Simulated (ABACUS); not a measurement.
## Single-point calculation at one volume of an equation of state of PtTe₂ (part 2 of 2)

PtTe₂ (P-3m1, 3 atoms in the cell); Kohn-Sham DFT of a periodic cell, PBEsol, PseudoDojo NC SR 0.4.1 PBEsol standard, no spin polarisation (ABACUS 3.10.1); cutoff 1142.88 eV, 8×8×5 k-mesh, fermi-dirac of 0.05 eV. The structure derives from an entry of the Crystallography Open Database. It belongs to a series of runs on one base structure; here: volume scaled by 1.02.

Output, continued
```
 PW ALGORITHM --------------- ION=   1  ELEC=   4--------------------------------

 Density error is 3.15697632294e-05
                          Error Threshold = 6.50620966775e-06
----------------------------------------------------------
     Energy           Rydberg                 eV
----------------------------------------------------------
 E_KohnSham     -679.9148237283      -9250.7157573709
 E_Harris       -679.9399922237      -9251.0581923187
 E_Fermi        1.0229999392         13.9186282271
----------------------------------------------------------

 PW ALGORITHM --------------- ION=   1  ELEC=   5--------------------------------

 Density error is 1.21677263391e-06
                          Error Threshold = 6.31395264588e-08
----------------------------------------------------------
     Energy           Rydberg                 eV
----------------------------------------------------------
 E_KohnSham     -679.9148330033      -9250.7158835639
 E_Harris       -679.9023829079      -9250.5464913256
 E_Fermi        1.0229234229         13.9175871695
----------------------------------------------------------

 PW ALGORITHM --------------- ION=   1  ELEC=   6--------------------------------

 Density error is 5.5254020387e-08
                          Error Threshold = 2.43354526781e-09
----------------------------------------------------------
     Energy           Rydberg                 eV
----------------------------------------------------------
 E_KohnSham     -679.9148332732      -9250.7158872361
 E_Harris       -679.9165841557      -9250.7397092144
 E_Fermi        1.0230237942         13.9189527911
----------------------------------------------------------

 PW ALGORITHM --------------- ION=   1  ELEC=   7--------------------------------

 Density error is 5.6143026611e-09
                          Error Threshold = 1.10508040774e-10
----------------------------------------------------------
     Energy           Rydberg                 eV
----------------------------------------------------------
 E_KohnSham     -679.9148332851      -9250.7158873980
 E_KS(sigma->0) -679.9143562323      -9250.7093967611
 E_Harris       -679.9145279930      -9250.7117336851
 E_band         -51.3051239592       -698.0420224413
 E_one_elec     -287.6739470204      -3914.0048456272
 E_Hartree      165.3302689918       2249.4337101607
 E_xc           -144.9640270327      -1972.3367726706
 E_Ewald        -412.6061741182      -5613.7949979871
 E_entropy(-TS) -0.0009541057        -0.0129812738
 E_descf        0.0000000000         0.0000000000
 E_exx          0.0000000000         0.0000000000
 E_Fermi        1.0230183488         13.9188787018
----------------------------------------------------------

 charge density convergence is achieved
 final etot is -9250.7158874 eV
 EFERMI = 13.918878702 eV

 STATE ENERGY(eV) AND OCCUPATIONS    NSPIN == 1
 1/10 kpoint (Cartesian) = 0.0000 0.0000 0.0000 (6485 pws)
       1       -85.5519     0.00625000
       2       -39.7140     0.00625000
       3       -39.7140     0.00625000
       4       -39.5944     0.00625000
       5       -23.6916     0.00625000
       6       -23.6916     0.00625000
       7       -23.6792     0.00625000
       8       -23.6781     0.00625000
       9       -23.6781     0.00625000
      10       -23.6768     0.00625000
      11       -23.6768     0.00625000
      12       -23.6756     0.00625000
      13       -23.6673     0.00625000
      14       -23.6673     0.00625000
      15      -0.323388     0.00625000
      16        3.10386     0.00625000
      17        7.08328     0.00625000
      18        7.89720     0.00625000
      19        7.89720     0.00625000
      20        9.96150     0.00625000
      21        9.96150     0.00625000
      22        11.1873     0.00625000
      23        13.2657     0.00624999
      24        13.2657     0.00624999
      25        14.9906    3.06855e-12
      26        14.9906    3.06855e-12
      27        15.1669    9.02196e-14
      28        16.5280    1.35905e-25
      29        18.0055    1.99408e-38
      30        19.7072    3.30662e-53

 2/10 kpoint (Cartesian) = -0.030967 0.017879 0.0000 (6459 pws)
       1       -85.5519      0.0375000
       2       -39.7145      0.0375000
       3       -39.7141      0.0375000
       4       -39.5943      0.0375000
       5       -23.6914      0.0375000
       6       -23.6904      0.0375000
       7       -23.6808      0.0375000
       8       -23.6787      0.0375000
       9       -23.6778      0.0375000
      10       -23.6765      0.0375000
      11       -23.6760      0.0375000
      12       -23.6744      0.0375000
      13       -23.6682      0.0375000
      14       -23.6670      0.0375000
      15      -0.151080      0.0375000
      16        3.00321      0.0375000
      17        7.27197      0.0375000
      18        7.99362      0.0375000
      19        8.03002      0.0375000
      20        9.80525      0.0375000
      21        9.88073      0.0375000
      22        10.9599      0.0375000
      23        12.3576      0.0375000
      24        12.8350      0.0375000
      25        14.0887     0.00121580
      26        15.2878    4.82689e-14
      27        15.3686    9.59314e-15
      28        17.5523    1.03472e-33
      29        18.5392    2.76814e-42
      30        19.7101    1.86936e-52

 3/10 kpoint (Cartesian) = -0.061934 0.035758 0.0000 (6479 pws)
       1       -85.5518      0.0375000
       2       -39.7156      0.0375000
       3       -39.7144      0.0375000
       4       -39.5943      0.0375000
       5       -23.6910      0.0375000
       6       -23.6882      0.0375000
       7       -23.6827      0.0375000
       8       -23.6803      0.0375000
       9       -23.6770      0.0375000
      10       -23.6760      0.0375000
      11       -23.6743      0.0375000
      12       -23.6733      0.0375000
      13       -23.6693      0.0375000
      14       -23.6664      0.0375000
      15       0.337163      0.0375000
      16        2.73989      0.0375000
      17        7.76441      0.0375000
      18        8.24441      0.0375000
      19        8.33684      0.0375000
      20        9.11380      0.0375000
      21        9.74580      0.0375000
      22        10.4265      0.0375000
      23        11.5557      0.0375000
      24        11.9775      0.0375000
      25        12.8516      0.0375000
      26        15.1978    2.92114e-13
      27        15.8113    1.36971e-18
      28        17.4449    8.85335e-33
      29        19.4861    1.65124e-50
      30        20.4289    1.06861e-58

 4/10 kpoint (Cartesian) = -0.092901 0.053636 0.0000 (6504 pws)
       1       -85.5518      0.0375000
       2       -39.7167      0.0375000
       3       -39.7148      0.0375000
       4       -39.5942      0.0375000
       5       -23.6905      0.0375000
       6       -23.6887      0.0375000
       7       -23.6838      0.0375000
       8       -23.6797      0.0375000
       9       -23.6761      0.0375000
      10       -23.6757      0.0375000
      11       -23.6745      0.0375000
      12       -23.6717      0.0375000
      13       -23.6696      0.0375000
      14       -23.6656      0.0375000
      15        1.03749      0.0375000
      16        2.35922      0.0375000
      17        7.49543      0.0375000
      18        8.50181      0.0375000
      19        8.63843      0.0375000
      20        9.20302      0.0375000
      21        9.81566      0.0375000
      22        10.3061      0.0375000
      23        11.0238      0.0375000
      24        11.0750      0.0375000
      25        11.6500      0.0375000
      26        14.4325    1.29706e-06
      27        16.2308    3.11324e-22
      28        17.4152    1.60526e-32
      29        19.3978    9.64759e-50
      30        19.7899    3.79640e-53

 5/10 kpoint (Cartesian) = 0.12387 0.21455 0.0000 (6496 pws)
       1       -85.5518      0.0187500
       2       -39.7171      0.0187500
       3       -39.7149      0.0187500
       4       -39.5941      0.0187500
       5       -23.6903      0.0187500
       6       -23.6898      0.0187500
       7       -23.6840      0.0187500
       8       -23.6790      0.0187500
       9       -23.6760      0.0187500
      10       -23.6754      0.0187500
      11       -23.6742      0.0187500
      12       -23.6711      0.0187500
      13       -23.6697      0.0187500
      14       -23.6652      0.0187500
      15        1.63335      0.0187500
      16        1.93458      0.0187500
      17        7.01363      0.0187500
      18        8.59083      0.0187500
      19        8.95224      0.0187500
      20        10.0149      0.0187500
      21        10.2452      0.0187500
      22        10.2901      0.0187500
      23        10.3471      0.0187500
      24        10.4239      0.0187500
      25        10.9700      0.0187500
      26        14.0689    0.000888826
      27        16.3879    6.71453e-24
      28        17.4868    1.91794e-33
      29        19.0921    2.18461e-47
      30        19.5837    1.17272e-51

 6/10 kpoint (Cartesian) = -0.030967 0.053636 0.0000 (6467 pws)
       1       -85.5518      0.0375000
       2       -39.7152      0.0375000
       3       -39.7144      0.0375000
       4       -39.5943      0.0375000
       5       -23.6915      0.0375000
       6       -23.6883      0.0375000
       7       -23.6816      0.0375000
       8       -23.6807      0.0375000
       9       -23.6774      0.0375000
      10       -23.6760      0.0375000
      11       -23.6741      0.0375000
      12       -23.6740      0.0375000
      13       -23.6691      0.0375000
      14       -23.6665      0.0375000
      15       0.179502      0.0375000
      16        2.82585      0.0375000
      17        7.61869      0.0375000
      18        8.17580      0.0375000
      19        8.25194      0.0375000
      20        9.46070      0.0375000
      21        9.65675      0.0375000
      22        10.5235      0.0375000
      23        11.7486      0.0375000
      24        11.8673      0.0375000
      25        14.0178     0.00455957
      26        14.8121    6.53672e-10
      27        15.5191    4.72863e-16
      28        18.0249    8.12607e-38
      29        18.5212    3.96751e-42
      30        20.5022    2.46425e-59

[... levels at 4 further k points ...]

------------------------------------------------------------------------------------------
 TOTAL-FORCE (eV/Angstrom)
------------------------------------------------------------------------------------------
                       Pt1         0.0000000000         0.0000000000         0.0000000000
                       Te1         0.0000000000         0.0000000000        -0.5536618981
                       Te2         0.0000000000         0.0000000000         0.5536618981
------------------------------------------------------------------------------------------

----------------------------------------------------------------
 TOTAL-STRESS (KBAR)
----------------------------------------------------------------
        22.4030183295         0.0000000003         0.0000000000
         0.0000000003        22.4030183292         0.0000000000
         0.0000000000         0.0000000000        17.6535812888
----------------------------------------------------------------
 TOTAL-PRESSURE: 20.819873 KBAR

 --------------------------------------------
 !FINAL_ETOT_IS -9250.7158873979878990 eV
 --------------------------------------------
```

Standard output
```
ABACUS v3.10.1

               Atomic-orbital Based Ab-initio Computation at UStc

%%%%%%%%%%%%%%%%%%%%%%%%%%%%%%%%%%%%%%%%%%%%%%%%%%%%%%%%%%%%%%%%%%%%%%%%%%%%%%%%%%%%%%%%%%%%%%%%%%%%%%%%%
 Warning: the number of valence electrons in pseudopotential > 10 for Pt: [Xe] 4f14 5d9 6s1
 Warning: the number of valence electrons in pseudopotential > 6 for Te: [Kr] 4d10 5s2 5p4
 Pseudopotentials with additional electrons can yield (more) accurate outcomes, but may be less efficient.
 If you're confident that your chosen pseudopotential is appropriate, you can safely ignore this warning.
%%%%%%%%%%%%%%%%%%%%%%%%%%%%%%%%%%%%%%%%%%%%%%%%%%%%%%%%%%%%%%%%%%%%%%%%%%%%%%%%%%%%%%%%%%%%%%%%%%%%%%%%%

 UNIFORM GRID DIM        : 45 * 45 * 60
 UNIFORM GRID DIM(BIG)   : 45 * 45 * 60
 ---------------------------------------------------------
 Self-consistent calculations for electrons
 ---------------------------------------------------------
 SPIN    KPOINTS         PROCESSORS  THREADS
 1       40              4           4
 ---------------------------------------------------------
 Use plane wave basis
 ---------------------------------------------------------
 ELEMENT NATOM       XC
 Pt      1
 Te      2
 ---------------------------------------------------------
 Initial plane wave basis and FFT box
 ---------------------------------------------------------
 -------------------------------------------
 SELF-CONSISTENT :
 -------------------------------------------
 START CHARGE      : atomic
 ITER       ETOT/eV          EDIFF/eV         DRHO
 DA1     -9.24974377e+03   0.00000000e+00   1.6268e-01
 DA2     -9.24988464e+03  -1.40865352e-01   3.5137e-01
 DA3     -9.25070995e+03  -8.25314360e-01   3.2531e-03
 DA4     -9.25071576e+03  -5.80356385e-03   3.1570e-05
 DA5     -9.25071588e+03  -1.26193053e-04   1.2168e-06
 DA6     -9.25071589e+03  -3.67221578e-06   5.5254e-08
 DA7     -9.25071589e+03  -1.61857525e-07   5.6143e-09
----------------------------------------------------------------
 TOTAL-STRESS (KBAR)
----------------------------------------------------------------
        22.4030183295         0.0000000003         0.0000000000
         0.0000000003        22.4030183292         0.0000000000
         0.0000000000         0.0000000000        17.6535812888
----------------------------------------------------------------
 TOTAL-PRESSURE: 20.819873 KBAR
```

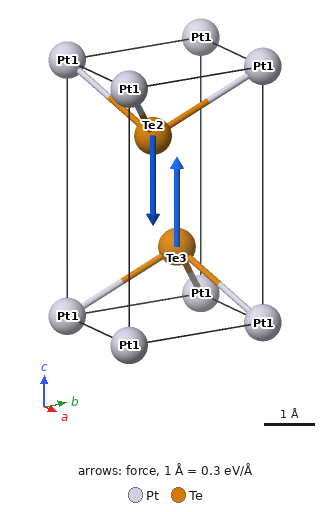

Forces on the atoms as blue arrows (ball-and-stick view of the cell of the calculation, seen slightly off an axis; atoms are numbered from 1 in the order of the input). The largest act on Te2, Te3 (0.55 eV/Å). The geometry is not a stationary point of this energy.

This output came from the following input.

Input file
```
INPUT_PARAMETERS
suffix              Te2Pt
calculation         scf
basis_type          pw
pseudo_dir          ./
symmetry            1
dft_functional      pbesol
ecutwfc             84
pseudo_rcut         7
nspin               1
nbands              30
ks_solver           dav
smearing_method     fd
smearing_sigma      0.00367493
scf_thr             1e-08
scf_nmax            100
mixing_type         broyden
mixing_beta         0.7
cal_force           1
cal_stress          1
kpar                4
```

File STRU
```
ATOMIC_SPECIES
Pt 195.0840 Pt.upf
Te 127.6000 Te.upf

LATTICE_CONSTANT
1.8897261246

LATTICE_VECTORS
4.0365570653 0.0000000000 0.0000000000
-2.0182785327 3.4957609624 0.0000000000
0.0000000000 0.0000000000 5.2354447124

ATOMIC_POSITIONS
Direct

Pt
0.0
1
0.0000000000 0.0000000000 0.0000000000 1 1 1

Te
0.0
2
0.6666666667 0.3333333333 0.7500000000 1 1 1
0.3333333333 0.6666666667 0.2500000000 1 1 1
```

File KPT
```
K_POINTS
0
Gamma
8 8 5 0 0 0
```

Command:
```bash
OMP_NUM_THREADS=1 mpirun -np 4 abacus > log
```

Summary

| quantity | value |
| --- | --- |
| outcome | converged |
| space group (tolerance 0.01 Å) | P-3m1 (164) |
| electrons treated | 50 |
| free energy | −9250.7159 eV |
| Fermi energy | 13.919 eV |
| gap on the k-point mesh | none (metallic) |
| pressure | 2.08 GPa |
| largest force (length of the vector) | 0.554 eV/Å |
| hardware | 4 threads of Intel Xeon (Granite Rapids), 64 GiB of memory available, shared host |

Remarks

Spin–orbit coupling is left out, which matters for Pt.
